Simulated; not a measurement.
# Calculations on InAs

Part 1: Relaxation

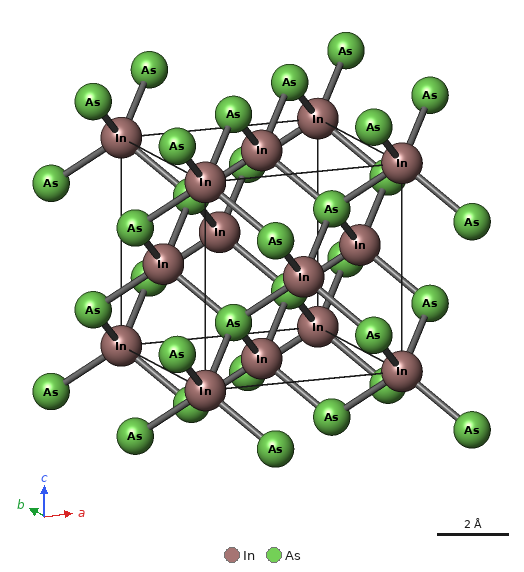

This is the input geometry for a relaxation of a crystal of InAs (set up in F-43m). Style: ball-and-stick. Shown: the conventional cell (4 times the calculation's cell), slightly off an axis. Lengths and directions refer to the drawn axes.

All numbers below come from an electronic-structure code, DFT PBEsol, scalar-relativistic, plane waves, PAW.

Input file:
```yaml
crystal:
  lattice:
    - [0.0, 3.024, 3.024]
    - [3.024, 0.0, 3.024]
    - [3.024, 3.024, 0.0]
  atoms:
    - { symbol: In, position: [0.0, 0.0, 0.0] }
    - { symbol: As, position: [0.75, 0.75, 0.75] }
basis:
  ecutwfc: 420
kpoints:
  mp_grid: { grid: [12, 12, 12] }
hamiltonian:
  xc: pbesol
scf:
  occupations: { method: gaussian, width: 0.1 }
output:
  forces: true
  stress: true
  eigenvalues: true
relax:
  adjacent_minimum: "off"
  f_tol: 0.005
  max_steps: 80
  cell: { stress_tol: 0.05 }
```

Run as
```bash
dft run input.yaml --threads 2 --pin off --max-ram 5120MiB --backend cpu --events-out ev --progress --plain --runs-dir out
```

Where does the relaxation end?

Answer. The energy falls by 1.9 meV per atom in 2 accepted moves (3 points after the start). All forces vanish by symmetry, so only the cell relaxes. The pressure goes from 1.12 to −0.01 GPa. The SCF was repeated once at an unchanged geometry on a basis and grid sized afresh for the cell, which shifted the energy by 0.1 meV per atom at most. No atom moves by more than 0.005 Å relative to the cell. The volume changes by +2.0 %, with a = b = c 6.048 → 6.087 Å (+0.7 %). Near-neighbour distances that change, for instance: In1–As2 2.619 → 2.636 Å. The space group stays F-43m (No. 216).

Part 2: Relaxation

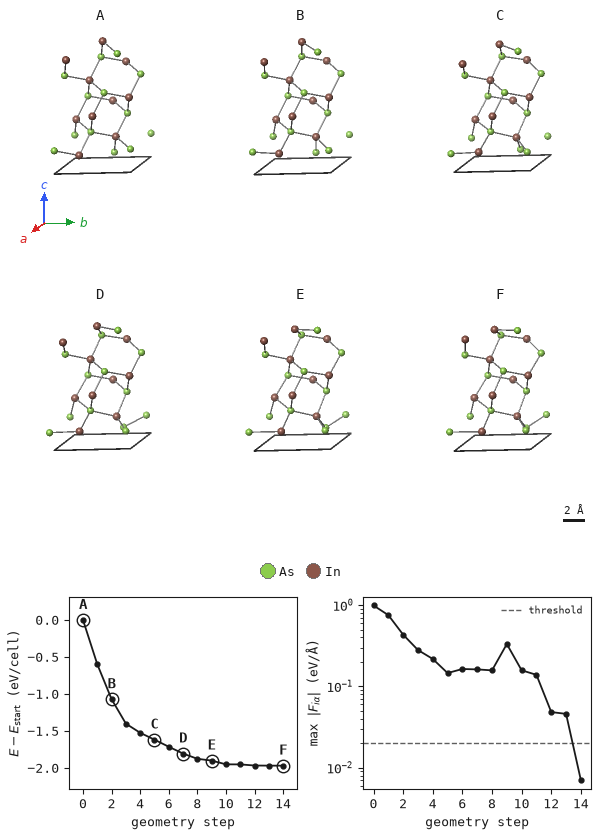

Frames of a relaxation of a slab of composition InAs (cut from the F-43m phase), marked on the history of the run. Style: ball-and-stick. Shown: the cell of the calculation, outlined in the plane, without the vacuum (origin shifted), slightly off an axis.

Case: (2 1 0) slab, atoms relaxed. The slab is the (2 1 0) face of InAs.

Computed with an electronic-structure code, DFT PBEsol, scalar-relativistic, plane waves, PAW. Settings: plane-wave cutoff 420 eV; k-point mesh 6 × 5 × 1; occupations gaussian; smearing width 0.1 eV; no spin polarisation; dipole correction; atoms relaxed in a fixed cell; force threshold 0.02 eV/Å; at most 60 steps.

Describe the path.

Answer. The atom that moves furthest relative to the structure's centre is an In atom (1.31 Å at 54° to the normal (−c side)). By element the largest moves are In 1.31 Å, As 1.27 Å. The cell doesn't change. Some distances before and after: As–As 4.304 → 2.554 Å, As–In 2.636 → 3.183 Å, As–In 2.636 → 2.778 Å, As–In 2.636 → 2.755 Å. Bond angles that change, for instance: As–In–As 109.5° → 143.0°, In–As–In 109.5° → 77.9°, In–As–In 109.5° → 78.8°. Over 14 geometry steps the energy falls by 1.968 eV per cell of the calculation. The largest force component goes from 0.99 to 0.007 eV/Å. Energy changes below include the shifts from bases selected anew. From step 0 to 2: an In atom moves most (0.39 Å), energy −1.071 eV per cell of the calculation. From step 2 to 5: an As atom moves most (0.58 Å), energy −0.546 eV per cell of the calculation. From step 5 to 7: an In atom moves most (0.38 Å), energy −0.188 eV per cell of the calculation. From step 7 to 9: an In atom moves most (0.39 Å), energy −95.0 meV per cell of the calculation. From step 9 to 14: an In atom moves most (0.18 Å), energy −68.7 meV per cell of the calculation.

| step | E − E(0), meV/atom | largest force component, eV/Å |
| --- | --- | --- |
| 0 | 0.00 | 0.9884 |
| 1 | -33.28 | 0.7524 |
| 2 | -59.48 | 0.4326 |
| 3 | -77.79 | 0.2800 |
| 4 | -84.65 | 0.2174 |
| 5 | -89.80 | 0.1458 |
| 6 | -95.13 | 0.1636 |
| 7 | -100.23 | 0.1617 |
| 8 | -104.16 | 0.1573 |
| 9 | -105.50 | 0.3315 |
| 10 | -108.32 | 0.1576 |
| 11 | -108.37 | 0.1386 |
| 12 | -109.20 | 0.0483 |
| 13 | -109.29 | 0.0459 |
| 14 | -109.32 | 0.0070 |

Part 3: A change

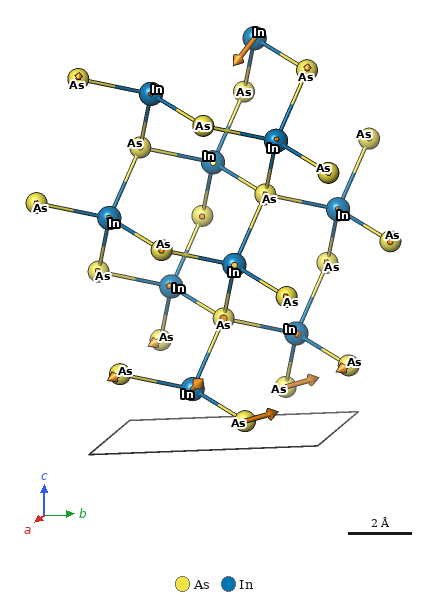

A (2 1 0) slab of InAs as cut from the relaxed bulk. The orange arrows show how the atoms are displaced, at true length. A ball-and-stick model of the cell of the calculation, outlined in the plane, without the vacuum, seen slightly off an axis.

Computed with DFT PBEsol, scalar-relativistic, plane waves, PAW. Settings: plane-wave cutoff 420 eV; occupations gaussian; smearing width 0.1 eV; no spin polarisation. The k-mesh is chosen for each cell (6×5×25, 6×5×1).

What was done to the structure, and with what result?

Answer. The atoms of the slab are relaxed at the bulk's in-plane cell. The surface energy (mean of the two faces) falls from 1.23 to 0.85 J/m². The top spacing, between the In and As planes, goes from 0.68 to -0.33 Å (−148.0 %), the bottom one (As to In) from 0.68 to 0.92 Å (+35.2 %). The cell doesn't change. An In atom moves most relative to the structure's centre: 1.31 Å at 54° to the normal (−c side). By element the largest moves are In 1.31 Å, As 1.27 Å. Near-neighbour distances before and after: As–As 4.304 → 2.554 Å, As–In 2.636 → 2.622 to 3.183 Å.

Wall-clock times, where recorded: PBEsol single point (2 runs, 2 to 18 atoms), 13 s to 1.8 min each; PBEsol relaxation (18 atoms), 23 min. They ran on 2 threads of Arm Neoverse V2 or Intel Xeon 6975P-C (Granite Rapids). The times give a sense of scale, and aren't a controlled comparison. The hosts were shared, so the times are rough. The program was a development build.
